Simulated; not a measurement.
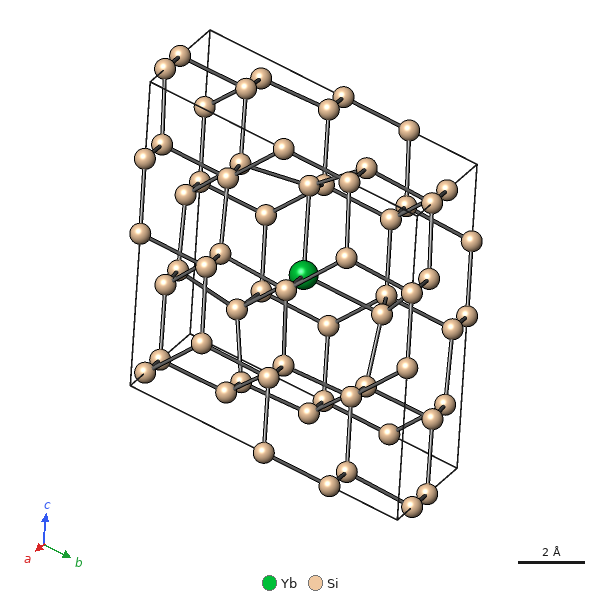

An orthographic ball-and-stick view of the structure, slightly off an axis. Atoms at the boundary of the supercell (the box) are drawn once for each face, edge or corner they touch. The host is Si, in a cell of 32 sites, and the cell is neutral.

> Spot the defect.

Ytterbium on a silicon site (a substitutional impurity). It is bonded to four Si in a tetrahedral arrangement at about 2.8 Å.

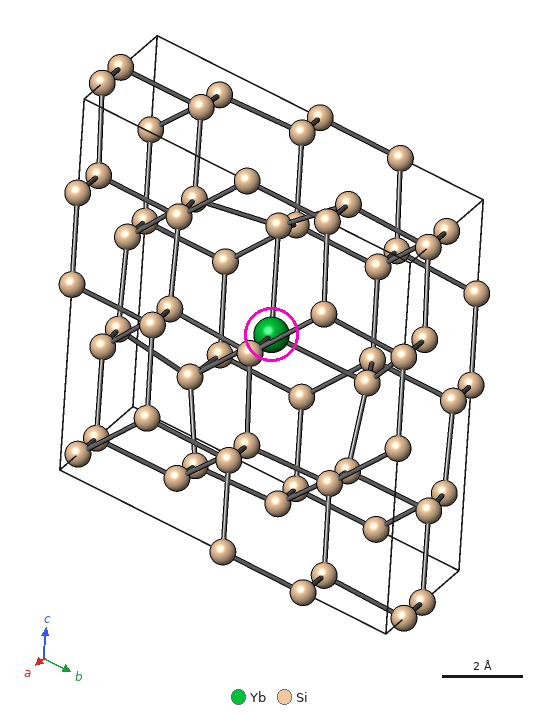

The same cell with a ring at the defect's site.

The atoms were relaxed in the host's cell with the program, DFT PBE+U, scalar-relativistic, plane waves, PAW.

Timing: the PBE+U relaxation behind this (32 atoms in its input) took 33 s (wall time) on 8 threads of Arm Neoverse V1, with a peak memory of 1.7 GiB. The machine was shared, so the time is rough. The program was a development build.
